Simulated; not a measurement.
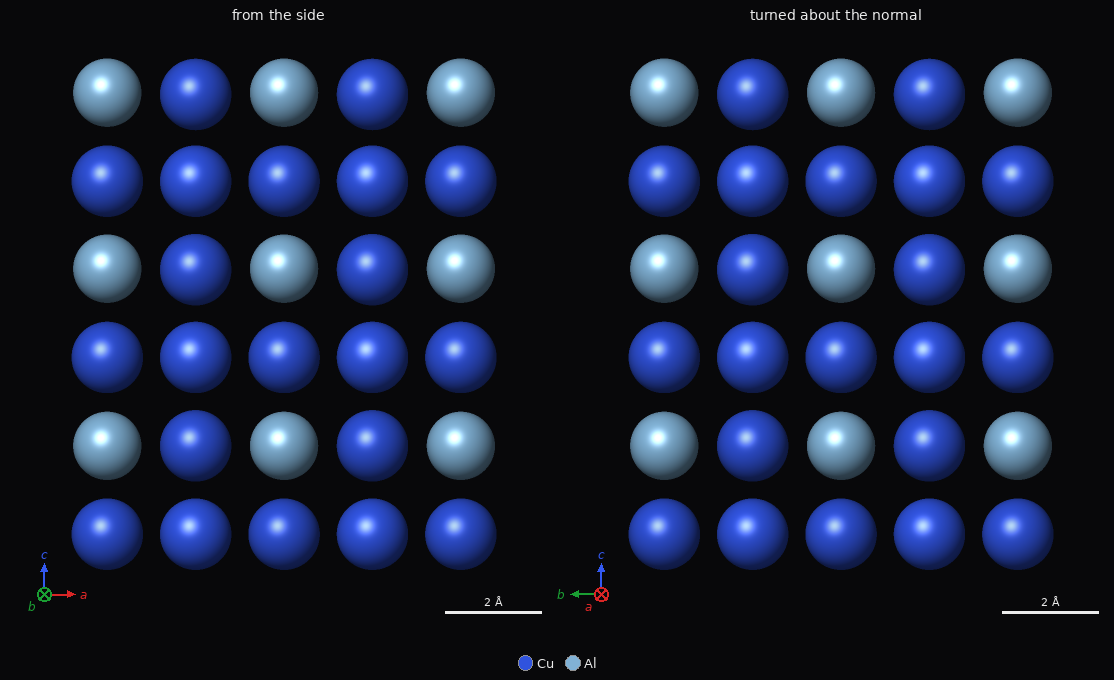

A spheres-only picture of a periodic slab, seen from the side and turned about the normal. The surface normal points up in side views; the vacuum is left out. 2×2 cells are drawn in the plane, with atoms at the edges repeated.

The cell holds 3 Al, 9 Cu. The slab was cut from bulk AlCu3 (Pm-3m).

Question: What do the upper and lower surfaces expose?

Answer: The top face ends in Al and Cu, the bottom face in Cu. The faces differ, so the slab can carry a dipole.

Question: How far does the slab extend along the normal?

Answer: About 9 Å from the lowest to the highest atom.

Question: How are the atomic planes stacked?

Answer: Six planes: AlCu / Cu / AlCu / Cu / AlCu / Cu.

Question: Name the surface by its Miller indices.

Answer: (1 0 0).

Setup: DFT PBE, scalar-relativistic, plane waves, PAW; a basis cut at 420 eV, an 8×8×1 mesh of k-points, Gaussian smearing of 0.1 eV, no spin polarisation.

Question: How much energy takes an electron from the Fermi level to the vacuum on each side?

Answer: 4.41 eV on both faces.

The cell started as a structure based on an entry of the Materials Project, from which, or from its relaxed cell, a slab was cut. The atoms were relaxed in a fixed cell with DFT PBE, scalar-relativistic, plane waves, PAW, but for six held in place.

A run of the PBE relaxation behind this (12 atoms in its input) took 2 min (wall time) on 2 threads of Arm Neoverse V2, with a peak memory of 0.97 GiB. Launch command: `dft run input.yaml --threads 2 --pin off --max-ram 5120MiB --backend cpu --events-out ev --progress --plain --runs-dir out`. The host was shared, and the program was a development build.
